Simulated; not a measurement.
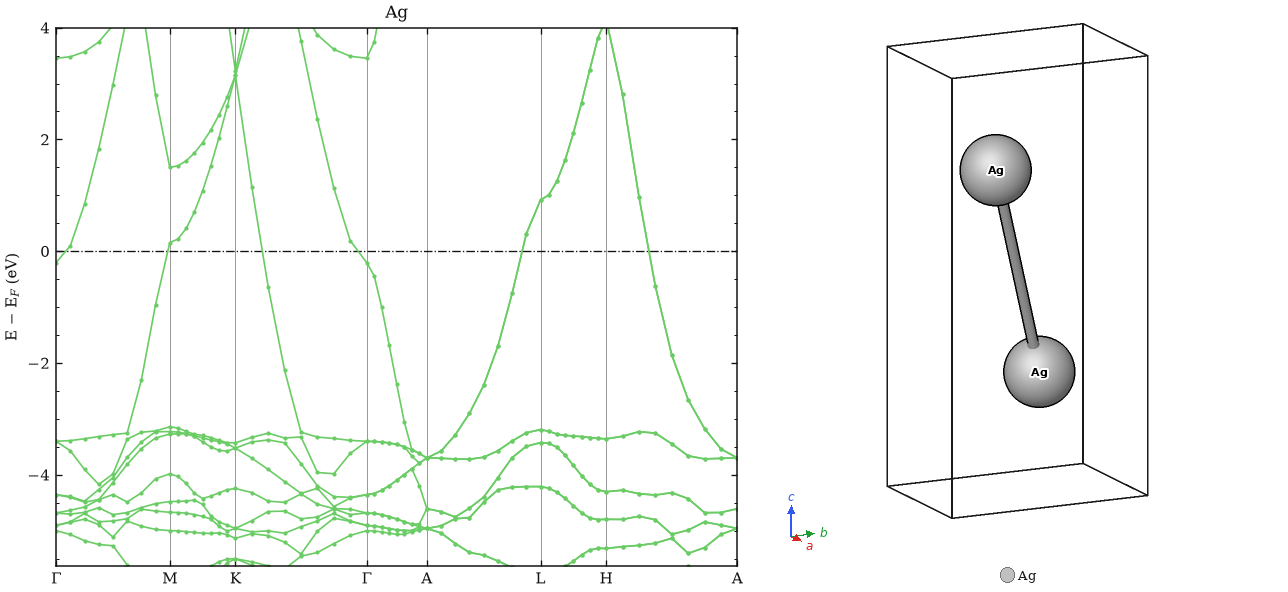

Describe the figure.

Band structure of hcp Ag, space group P6_3/mmc (No. 194), 2 atoms in the cell (a = 2.930 Å, c = 4.790 Å (hexagonal axes)), beside the structure. Computed with an electronic-structure code: r2SCAN, all-electron LAPW, no spin polarisation, no spin-orbit coupling, 10×10×6 k mesh, Fermi-Dirac smearing of 0.05 eV. Energies are counted from the Fermi level. The path runs straight from each named point to the next.

A metal: 2 bands cross the Fermi level along this path. Bands cross the Fermi level on Γ–M, K–Γ, A–L and H–A, and not on M–K, Γ–A and L–H.

This isn't the form of Ag at room conditions, which is fcc. Bands are joined in order of energy, so crossings between the computed points show as kinks or gaps.

Run time: the r2SCAN band structure behind this (2 atoms in its input) took 18 s of wall time on one thread of Arm Neoverse V1, with a peak memory of 0.39 GiB. The host was shared with other jobs. The program was a development build.
